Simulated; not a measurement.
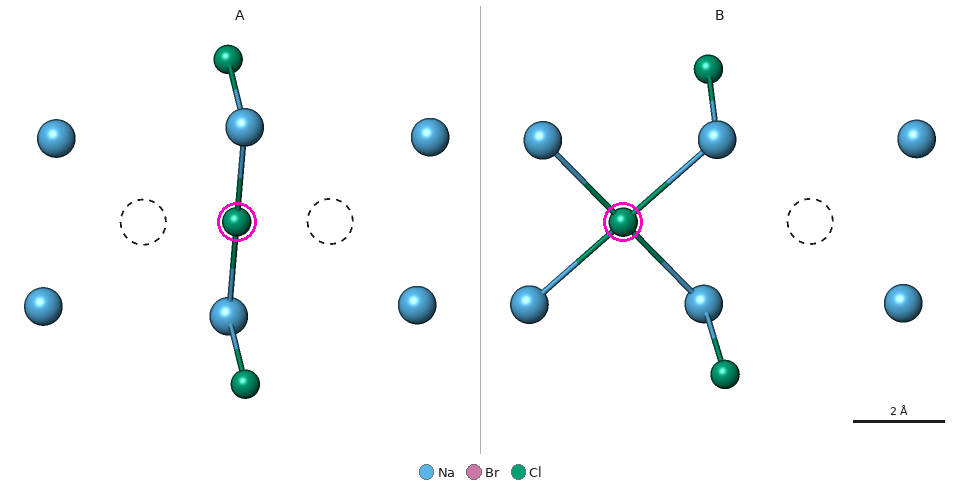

A vacancy jump of chlorine in Na2BrCl (R-3m phase), in a cell of charge +1 (on a uniform background) with 15 atoms, whose images lie 8.3 Å apart. One frame is the relaxed vacancy; in the other the neighbouring Cl atom (ringed) was set half-way along its jump of 4.15 Å and all atoms were relaxed in the symmetry of that start. Dashed circles mark empty sites. The picture is a ball-and-stick view of the slice 3.8 Å thick through the jump, out to 5.3 Å from its middle, seen across the jump.

Method: DFT PBE, scalar-relativistic, plane waves, PAW. Settings: plane-wave cutoff 420 eV; k-point mesh 3 × 3 × 4; occupations gaussian; smearing width 0.05 eV; no spin polarisation; atoms relaxed in a fixed cell; force threshold 0.02 eV/Å.

**Which frame is the half-way one, and how far apart are the two in energy?**

Frame A is the half-way start after relaxation. It lies 0.61 eV above the relaxed vacancy. The atom stays half-way, on the straight line. The symmetry of the start was kept and can hold it there, so for a path with one hump at the middle this is the barrier or an upper bound to it. There it has 2 Na as nearest neighbours, the closest at 2.49 Å. The gap on the mesh is 3.39 eV with the relaxed vacancy and 3.70 eV half-way.

Limits of the set-up: the periodic images lie only 8.3 Å apart, so the values are limited by the cell's size; the cell is charged, on a uniform background, and energies carry no finite-size correction.

Run times: of two of the runs behind this (PBE relaxation; inputs of 15 atoms), the shorter took 9.4 s of wall time and the longer 23 s, on 4 threads of AMD EPYC 9R45 (Zen 5). Launch command: `dft run input.yaml --threads 4 --pin off --max-ram 9216MiB --backend cpu --events-out ev --progress --plain --runs-dir out`. The hosts were shared, so the times are rough. The program was a development build.
